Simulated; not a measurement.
PtSe2: single-point calculation (part 2 of 2)

Continued. System: PtSe2 (slab, 12 atoms in the cell). Method: DFT PBE+D3(BJ), scalar-relativistic, plane waves, PAW, no spin polarisation; cutoff 420 eV, 12×12×1 k-mesh, Gaussian smearing of 0.1 eV. The structure derives from an entry of the Crystallography Open Database.

Geometry of the input (Å; fractional positions):
```
3.7541  0.0000  0.0000
-1.8770  3.2511  0.0000
0.0000  0.0000  60.0613
Se 0.6667  0.3333  0.3565
Pt 0.0000  0.0000  0.3784
Se 0.3333  0.6667  0.3996
Se 0.6667  0.3333  0.4381
Pt 0.0000  0.0000  0.4595
Se 0.3333  0.6667  0.4810
Se 0.6667  0.3333  0.5190
Pt 0.0000  0.0000  0.5405
Se 0.3333  0.6667  0.5619
Se 0.6667  0.3333  0.6004
Pt 0.0000  0.0000  0.6216
Se 0.3333  0.6667  0.6435
```

## What the program printed, continued
```
  k-point 0: bands = ["-104.1678", "-104.1678", "-104.1330", "-104.1330", "-58.4100", "-58.4100", "-58.4099", "-58.4099", "-58.3694", "-58.3694", "-58.3694", "-58.3694", "-58.3329", "-58.3329", "-58.2899", "-58.2899", "-53.3335", "-53.3335", "-53.3327", "-53.3327", "-53.3256", "-53.3256", "-53.3233", "-53.3233", "-53.3209", "-53.3200", "-53.3194", "-53.3194", "-53.3193", "-53.3193", "-53.3092", "-53.3092", "-53.3092", "-53.3092", "-53.3042", "-53.3042", "-53.3033", "-53.3033", "-53.3033", "-53.3033", "-53.2901", "-53.2901", "-53.2901", "-53.2901", "-53.2844", "-53.2844", "-53.0598", "-53.0598", "-53.0598", "-53.0598", "-53.0254", "-53.0254", "-53.0254", "-53.0254", "-53.0123", "-53.0123", "-20.3819", "-20.1489", "-19.8443", "-19.5859", "-18.6870", "-18.2027", "-17.7902", "-17.5124", "-11.7537", "-11.2302", "-11.0078", "-11.0078", "-10.9621", "-10.9621", "-10.8619", "-10.8619", "-10.8599", "-10.8599", "-10.5912", "-10.0553", "-8.6556", "-8.6556", "-8.6315", "-8.6315", "-8.5656", "-8.5656", "-8.5646", "-8.5646", "-7.5254", "-7.3351", "-7.3069", "-6.8523", "-6.8352", "-6.3641", "-6.3641", "-6.1272", "-6.1272", "-6.0427", "-5.8792", "-5.8792", "-5.7681", "-5.7681", "-5.2182", "-4.4214", "-3.5028", "-3.5028", "-3.1305", "-3.1305", "-2.7699", "-2.7699"]
  k-point 1: bands = ["-104.1677", "-104.1677", "-104.1329", "-104.1329", "-58.4105", "-58.4105", "-58.4101", "-58.4101", "-58.3700", "-58.3700", "-58.3696", "-58.3696", "-58.3329", "-58.3329", "-58.2899", "-58.2899", "-53.3335", "-53.3335", "-53.3327", "-53.3327", "-53.3256", "-53.3256", "-53.3233", "-53.3232", "-53.3209", "-53.3200", "-53.3194", "-53.3193", "-53.3193", "-53.3193", "-53.3092", "-53.3092", "-53.3092", "-53.3091", "-53.3042", "-53.3042", "-53.3033", "-53.3033", "-53.3033", "-53.3033", "-53.2901", "-53.2901", "-53.2901", "-53.2901", "-53.2844", "-53.2844", "-53.0598", "-53.0598", "-53.0598", "-53.0598", "-53.0254", "-53.0254", "-53.0254", "-53.0254", "-53.0123", "-53.0123", "-20.3070", "-20.0767", "-19.7752", "-19.5153", "-18.6670", "-18.1978", "-17.8047", "-17.5461", "-11.6882", "-11.3107", "-11.1007", "-10.9675", "-10.9158", "-10.8993", "-10.8640", "-10.8159", "-10.8127", "-10.8014", "-10.4215", "-10.0027", "-8.7981", "-8.7440", "-8.7363", "-8.6908", "-8.6714", "-8.6665", "-8.6223", "-8.6195", "-7.4852", "-7.4361", "-7.3952", "-7.2747", "-7.0837", "-6.6997", "-6.3514", "-6.3510", "-6.1247", "-6.0010", "-5.9066", "-5.8762", "-5.7507", "-5.3385", "-4.9081", "-4.6211", "-3.6647", "-3.6435", "-3.4682", "-3.2458", "-3.2381", "-2.9989"]
  k-point 2: bands = ["-104.1677", "-104.1677", "-104.1329", "-104.1329", "-58.4122", "-58.4122", "-58.4106", "-58.4106", "-58.3716", "-58.3716", "-58.3700", "-58.3700", "-58.3328", "-58.3327", "-58.2898", "-58.2898", "-53.3335", "-53.3335", "-53.3327", "-53.3326", "-53.3257", "-53.3256", "-53.3234", "-53.3231", "-53.3208", "-53.3201", "-53.3194", "-53.3193", "-53.3193", "-53.3192", "-53.3093", "-53.3092", "-53.3091", "-53.3091", "-53.3043", "-53.3043", "-53.3033", "-53.3033", "-53.3033", "-53.3033", "-53.2902", "-53.2902", "-53.2900", "-53.2900", "-53.2843", "-53.2843", "-53.0599", "-53.0599", "-53.0597", "-53.0597", "-53.0254", "-53.0254", "-53.0253", "-53.0253", "-53.0123", "-53.0123", "-20.0898", "-19.8689", "-19.5784", "-19.3145", "-18.6102", "-18.1859", "-17.8476", "-17.6403", "-11.5271", "-11.3661", "-11.2949", "-10.8601", "-10.8415", "-10.7957", "-10.7933", "-10.6924", "-10.6845", "-10.4924", "-10.1659", "-9.9937", "-9.2767", "-9.1400", "-9.0467", "-9.0091", "-8.9034", "-8.8225", "-8.7397", "-8.7289", "-7.9042", "-7.8472", "-7.7370", "-7.7096", "-6.8466", "-6.6347", "-6.5413", "-6.4181", "-6.1964", "-6.1091", "-6.0156", "-5.9393", "-5.7812", "-5.6235", "-5.1885", "-4.8142", "-4.0335", "-3.8952", "-3.8826", "-3.7218", "-3.4342", "-3.2502"]
  k-point 18: bands = ["-104.1676", "-104.1676", "-104.1328", "-104.1328", "-58.4163", "-58.4163", "-58.4163", "-58.4163", "-58.3758", "-58.3758", "-58.3757", "-58.3757", "-58.3323", "-58.3322", "-58.2892", "-58.2892", "-53.3336", "-53.3331", "-53.3331", "-53.3320", "-53.3267", "-53.3243", "-53.3243", "-53.3230", "-53.3202", "-53.3202", "-53.3194", "-53.3194", "-53.3191", "-53.3191", "-53.3094", "-53.3094", "-53.3086", "-53.3086", "-53.3047", "-53.3047", "-53.3033", "-53.3033", "-53.3030", "-53.3030", "-53.2903", "-53.2903", "-53.2898", "-53.2898", "-53.2841", "-53.2841", "-53.0598", "-53.0598", "-53.0595", "-53.0595", "-53.0257", "-53.0257", "-53.0251", "-53.0251", "-53.0121", "-53.0121", "-18.4130", "-18.4130", "-18.3840", "-18.3840", "-18.3653", "-18.3653", "-18.0454", "-18.0454", "-11.6057", "-11.3491", "-11.1434", "-11.1434", "-11.0344", "-10.9782", "-10.9782", "-10.8299", "-10.8299", "-10.8095", "-10.5059", "-10.5059", "-9.3165", "-9.3165", "-9.2164", "-9.2164", "-9.1389", "-9.1389", "-9.1110", "-9.1110", "-8.9357", "-8.4789", "-8.4055", "-8.2615", "-8.2612", "-8.1633", "-7.6914", "-7.2801", "-7.2030", "-7.2030", "-7.0026", "-7.0026", "-6.7446", "-6.7446", "-6.5058", "-6.5058", "-4.6478", "-4.6478", "-4.0921", "-4.0921", "-3.3867", "-3.3867"]
```

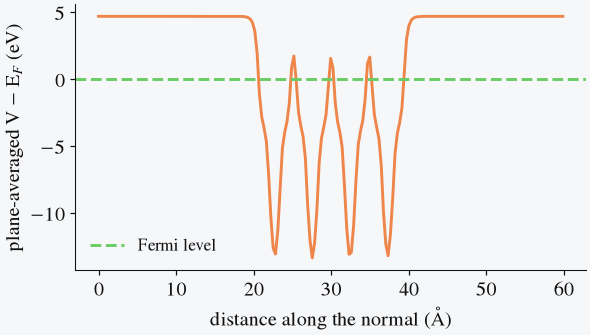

**Figure 1.** Plane average of the electrostatic potential energy of an electron across the cell, from the Fermi level. The vacuum level lies 4.71 eV above the Fermi level.

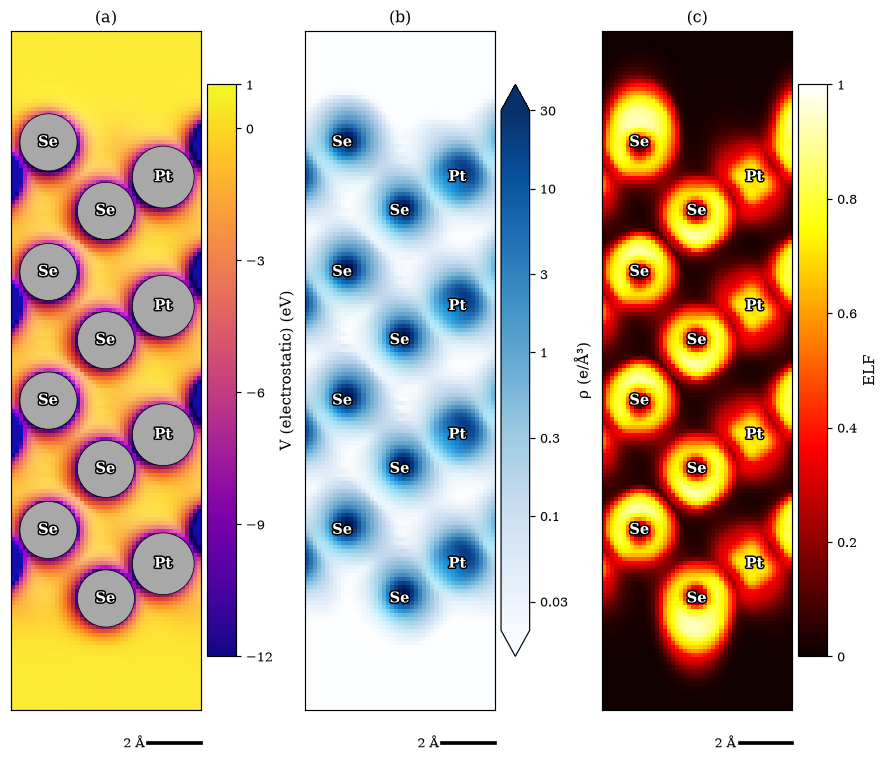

**Figure 2.** (a) electrostatic potential energy of an electron; (b) valence pseudo-density; (c) ELF on the (110) plane of the calculation cell, a cut from vacuum to vacuum. Grey discs, where drawn, cover atomic cores. The plane passes through Se and Pt nuclei. Pt–Se (2.53 Å): ρ is about 0.56 e/Å³ halfway; the ELF is about 0.50 at the midpoint. The density dies away to nearly zero in the vacuum. The strong features right at Pt lie inside the PAW spheres (semicore, d or f shells) and say nothing about bonding. The plotted fields are those of the smooth pseudo-waves, so they aren't physical inside the PAW spheres.

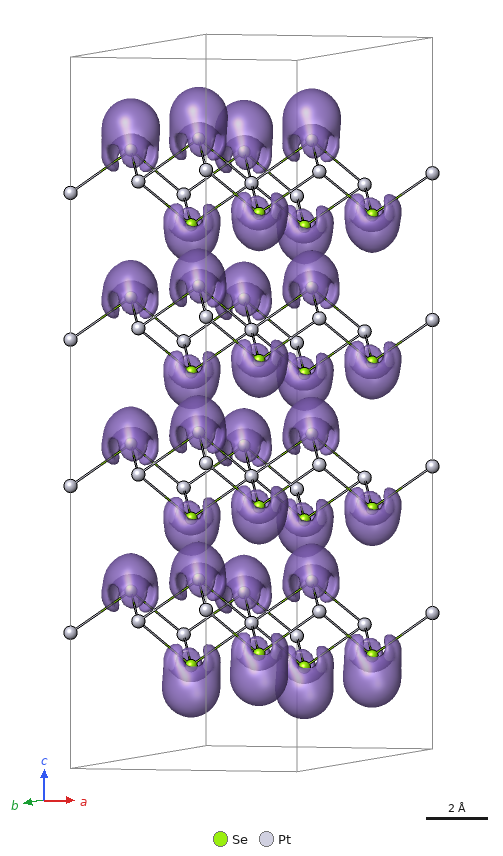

**Figure 3.** Isosurface of the ELF at 0.75 (purple), seen at an oblique angle. Core shells and regions of very low density are left out. Sticks mark near contacts. Counts are for one cell; the picture repeats the cell along the surface. Along the contacts the grid gives the following. Pt–Se (2.52 Å): the ELF is about 0.50 at the midpoint.

The run behind this (12 atoms in its input) took 12 s of wall time on 8 threads of AMD EPYC 9R45 (Zen 5), with a peak memory of 4 GiB. The command was `dft run input.yaml --threads 8 --pin off --max-ram 22528MiB --backend cpu --events-out ev --progress --plain --runs-dir out`. The host was shared, and the program was a development build.
